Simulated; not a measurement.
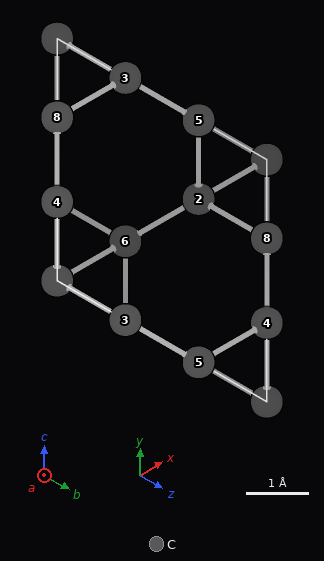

Solid C (Im-3m): the cell is strained in shear in the yz plane, with the atoms kept at their fractional coordinates. x, y and z are the Cartesian axes of the input. The picture shows the reference cell. A ball-and-stick model of the cell of the calculation, seen along the a axis.

Level of theory: DFT LDA, scalar-relativistic, plane waves, PAW. Settings: plane-wave cutoff 420 eV; k-point mesh 8 × 8 × 8; occupations gaussian; smearing width 0.05 eV; no spin polarisation. Energies (free energies at the smearing named) are counted from the relaxed crystal.

Input file:
```yaml
crystal:
  lattice:
    - [-2.410398307, 2.410398307, 2.410398307]
    - [2.410398307, -2.410398307, 2.410398307]
    - [2.410398307, 2.410398307, -2.410398307]
  atoms:
    - { symbol: C, position: [0.325471087, 0.0, 0.0] }
    - { symbol: C, position: [0.674528913, 0.674528913, 0.674528913] }
    - { symbol: C, position: [0.0, 0.325471087, 0.0] }
    - { symbol: C, position: [0.0, 0.0, 0.325471087] }
    - { symbol: C, position: [0.0, 0.674528913, 0.0] }
    - { symbol: C, position: [0.325471087, 0.325471087, 0.325471087] }
    - { symbol: C, position: [0.674528913, 0.0, 0.0] }
    - { symbol: C, position: [0.0, 0.0, 0.674528913] }
basis:
  ecutwfc: 420
kpoints:
  mp_grid: { grid: [8, 8, 8] }
hamiltonian:
  xc: lda
scf:
  occupations: { method: gaussian, width: 0.05 }
output:
  forces: true
  stress: true
  eigenvalues: true
  write_density: true
  write_potential: true
  elf: true
  volumetric_format: npy
```

Run as
```bash
dft run input.yaml --threads 2 --pin off --max-ram 5120MiB --backend cpu --events-out ev --progress --plain --runs-dir out
```

Q: Predict the energy profile (the strain: −0.040, −0.030, −0.020, −0.010, 0.000, 0.005, 0.010, 0.015, 0.020, 0.025, 0.030, 0.035, 0.040).

A:
| engineering shear strain | ΔE (meV/atom) |
| --- | --- |
| −0.040 | 10.4 |
| −0.030 | 5.8 |
| −0.020 | 2.6 |
| −0.010 | 0.6 |
| 0.000 | 0.0 |
| 0.005 | 0.2 |
| 0.010 | 0.6 |
| 0.015 | 1.4 |
| 0.020 | 2.6 |
| 0.025 | 4.0 |
| 0.030 | 5.8 |
| 0.035 | 7.9 |
| 0.040 | 10.4 |

Points that are alike by symmetry were computed once.

The lowest computed point lies at the strain 0.00 (0.0 meV/atom). The end points stand at 10.4 meV/atom (−0.04) and 10.4 meV/atom (0.04). The curvature at zero strain, (1/V) d²E/dε², is about 290 GPa; it is C₄₄ with clamped ions. The distortion takes the space group from Im-3m to Fmmm. At the strain −0.04 the cell of the drawing goes a 4.175 → 4.119 Å, b 4.175 → 4.231 Å, c 4.175 → 4.231 Å, α 109.5° → 110.5°.

As a plot (hollow markers are points alike by symmetry):

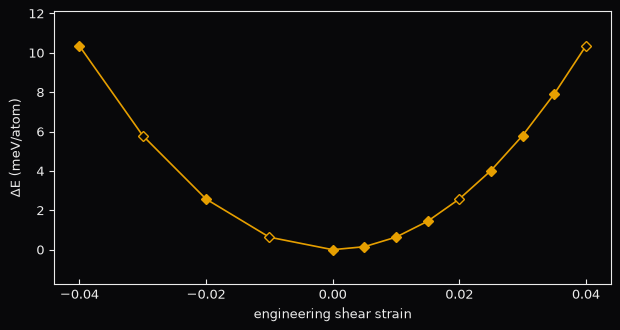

Cost: 9 of the runs behind this (LDA single point; inputs of 8 atoms) took 3.3 to 3.7 s of wall time each (median 3.4 s), on 2 threads of Arm Neoverse V1 or Intel Xeon at 2.5 GHz (Skylake/Cascade Lake). The hosts were shared, and the program was a development build.
